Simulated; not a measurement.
System: BN, space group F-43m (No. 216).

The given structure:
```yaml
crystal:
  lattice:
    - [0.00000, 1.80750, 1.80750]
    - [1.80750, 0.00000, 1.80750]
    - [1.80750, 1.80750, 0.00000]
  atoms:
    - { symbol: B, position: [0.00000, 0.00000, 0.00000] }
    - { symbol: N, position: [0.75000, 0.75000, 0.75000] }
```

How it was computed, with an electronic-structure code: periodic Kohn-Sham DFT of a crystal at fixed atoms, scaled to the stated factor times the given cell, energy less spherical unpolarised free atoms. Level: LDA.

method all-electron LAPW; relativity scalar; k mesh 11×11×11; occupations Fermi–Dirac; smearing width 0.02 eV; basis error target 0.5 (meV/atom); nucleus Gaussian.

V(given) is 5.91 Å³/atom.

What does the calculation give for the energy less free atoms against V/V(given)? The V/V(given) takes the values 0.94, 0.96, 0.98, 0.99, 1.00, 1.01, 1.02, 1.04, 1.06.

A third-order Birch–Murnaghan fit gives V0 = 5.74 Å³/atom, B0 = 404 GPa and B′ = 3.7. The energy less free atoms is −9.7141 eV/atom at V/V(given) 0.94 and −9.6707 eV/atom at 1.06; the lowest computed point is at V/V(given) 0.98 (−9.7219 eV/atom), and no other minimum shows.

```tsv
V/V(given)	energy less free atoms (eV/atom)
0.94	-9.7141
0.96	-9.7212
0.98	-9.7219
0.99	-9.7200
1.00	-9.7166
1.01	-9.7120
1.02	-9.7060
1.04	-9.6906
1.06	-9.6707
```

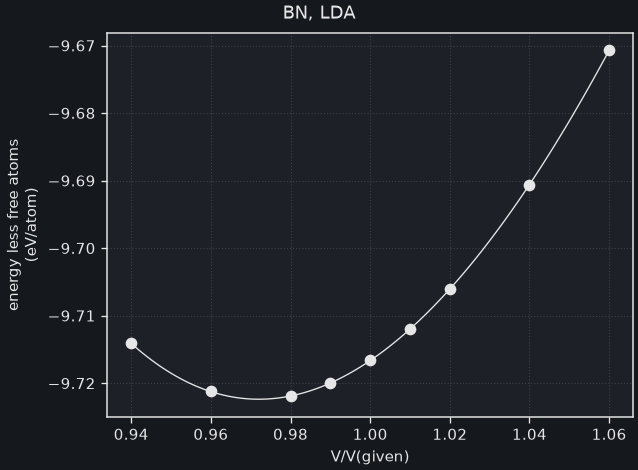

Timing: 9 timed runs behind this (inputs of 2 atoms) took 5.3 to 6.9 s of wall time each (median 5.6 s), on one thread of Intel Xeon Platinum 8488C (Sapphire Rapids). Launch command: `dft run input.yaml --threads 1 --pin off --max-ram 3072MiB --backend cpu --events-out ev --progress --plain --runs-dir out`. The hosts were shared, so the times are rough. The program was a development build.
